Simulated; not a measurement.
**Si$_{2}$W: density, localisation and related maps**

The calculation's input:

```
crystal:
  lattice:
    - [4.6168523821, 0.0, 0.0]
    - [-2.3084261911, 3.9983114484, 0.0]
    - [0.0, 0.0, 6.653222]
  atoms:
    - { symbol: W, position: [0.5, 0.0, 0.5] }
    - { symbol: W, position: [0.5, 0.5, 0.8333333333] }
    - { symbol: W, position: [0.0, 0.5, 0.1666666667] }
    - { symbol: Si, position: [0.327252, 0.163626, 0.1666666667] }
    - { symbol: Si, position: [0.836374, 0.163626, 0.8333333333] }
    - { symbol: Si, position: [0.163626, 0.327252, 0.5] }
    - { symbol: Si, position: [0.672748, 0.836374, 0.1666666667] }
    - { symbol: Si, position: [0.163626, 0.836374, 0.8333333333] }
    - { symbol: Si, position: [0.836374, 0.672748, 0.5] }
hamiltonian:
  xc: r2scan
  pseudopotentials: { kind: paw }
kpoints:
  mp_grid: { grid: [7, 7, 4] }
  band_path:
    path:
      - [[0.0, 0.0, 0.0], [0.5, 0.0, 0.0], [0.3333333333, 0.3333333333, 0.0], [0.0, 0.0, 0.0], [0.0, 0.0, 0.5], [0.5, 0.0, 0.5], [0.3333333333, 0.3333333333, 0.5], [0.0, 0.0, 0.5]]
      - [[0.5, 0.0, 0.5], [0.5, 0.0, 0.0]]
      - [[0.3333333333, 0.3333333333, 0.0], [0.3333333333, 0.3333333333, 0.5]]
    npoints: 10
scf:
  occupations: { method: fermi_dirac, width: 0.05 }
  n_extra_bands: 22
output:
  forces: true
  stress: true
  eigenvalues: true
  fatbands: true
  write_density: true
  write_potential: true
  elf: true
  volumetric_format: npy
```

Command:

```sh
dft run input.yaml --threads 4 --pin off --max-ram 11264MiB --backend cpu --events-out ev --progress --plain --runs-dir out
```

Below, planes, directions and counts refer to the conventional cell (a = 4.62 Å, b = 4.62 Å, c = 6.65 Å, α = 90.00°, β = 90.00°, γ = 120.00°).

Space group P6₂22; a cell that goes back to a database of computed crystals (as listed there, or changed since), not necessarily the ambient phase; computed pressure about −5 GPa in this cell.

These are results of Kohn-Sham DFT of a periodic cell, r2SCAN, built-in PAW, not measurements.

The density is the valence pseudo-density of a PAW calculation; it isn't the true density close to the nuclei.

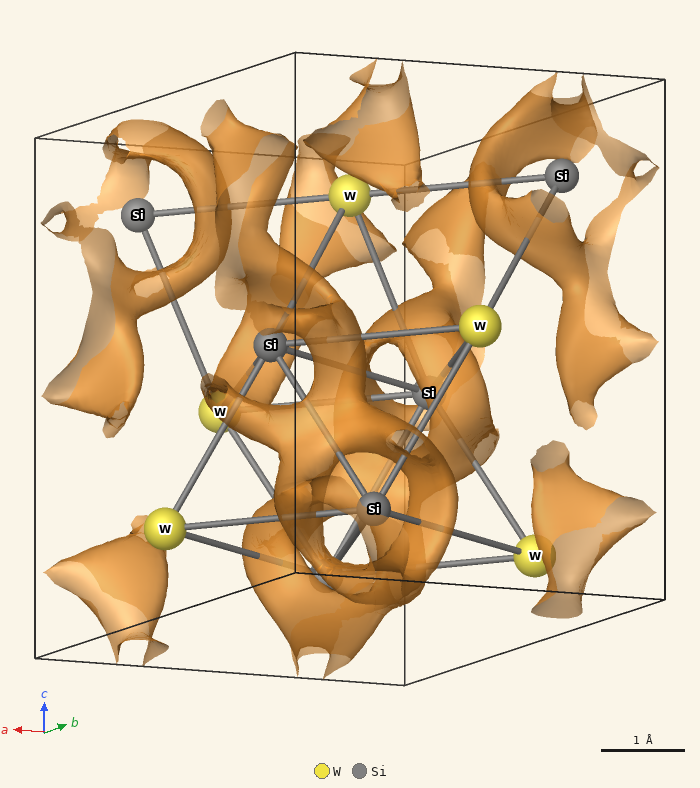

Figure 1. Isosurface of the electron localisation function at 0.65 (orange), seen at an oblique angle. Core shells and regions of very low density are left out. Sticks mark near contacts.

What do the ELF domains correspond to?

Answer. The surface consists of channels that run through the cell in one direction, counted in one cell of 9 atoms. Regions shared between cells count once. Profiles from the grid: Si–Si (2.57 Å): the ELF peaks at about 0.70 between the atoms. Si–W (2.59 Å): the ELF peaks at about 0.75 in the valence shell of Si, 0.9 Å from its nucleus, and is about 0.45 at the midpoint.

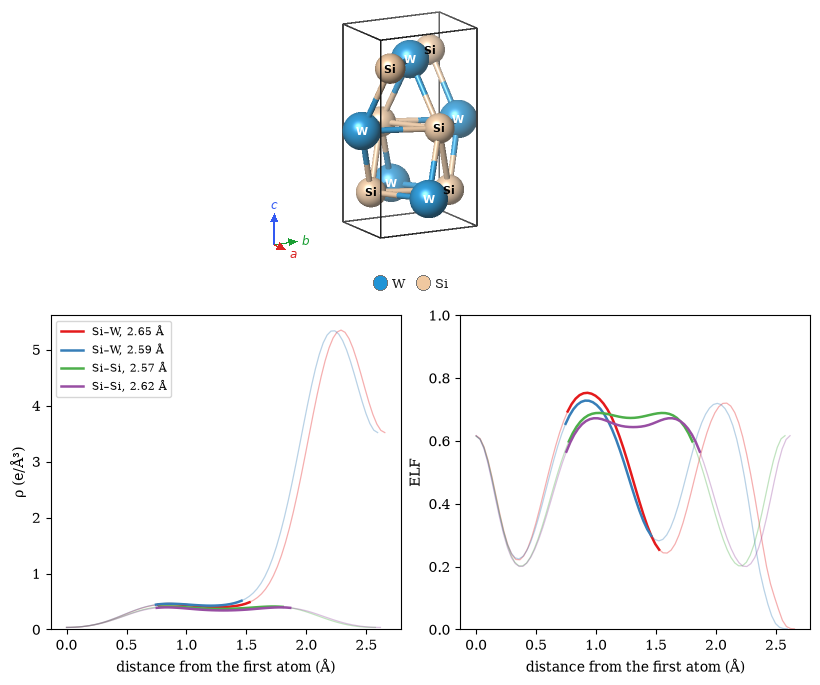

Figure 2. Valence pseudo-density and electron localisation function along straight lines between neighbouring atoms. Thin, pale parts lie inside the atomic spheres. The structure is drawn too.

What can be read from the curves?

Answer. Si–W (2.65 Å): ρ at the midpoint is about 0.4 e/Å³; the ELF peaks at about 0.75 in the valence shell of Si, 0.9 Å from its nucleus, and is about 0.45 at the midpoint.
Si–W (2.59 Å): ρ at the midpoint is about 0.43 e/Å³; the ELF peaks at about 0.75 in the valence shell of Si, 0.9 Å from its nucleus, and is about 0.45 at the midpoint.
Si–Si (2.57 Å): ρ is about 0.37 e/Å³ halfway; the ELF peaks at about 0.70 between the atoms.
Si–Si (2.62 Å): ρ is about 0.34 e/Å³ halfway; the ELF peaks at about 0.65 between the atoms.

Does the calculation make it a metal, or give it a gap?

Answer. It is gapped, with a Kohn–Sham gap of 0.33 eV on the k-point mesh, an upper bound to the gap of this method.

Run time: the r2SCAN band structure behind this (9 atoms in its input) took 43 s (wall time) on 4 threads of Arm Neoverse V1, with a peak memory of 0.97 GiB. The host was shared with other jobs. The program was a development build.
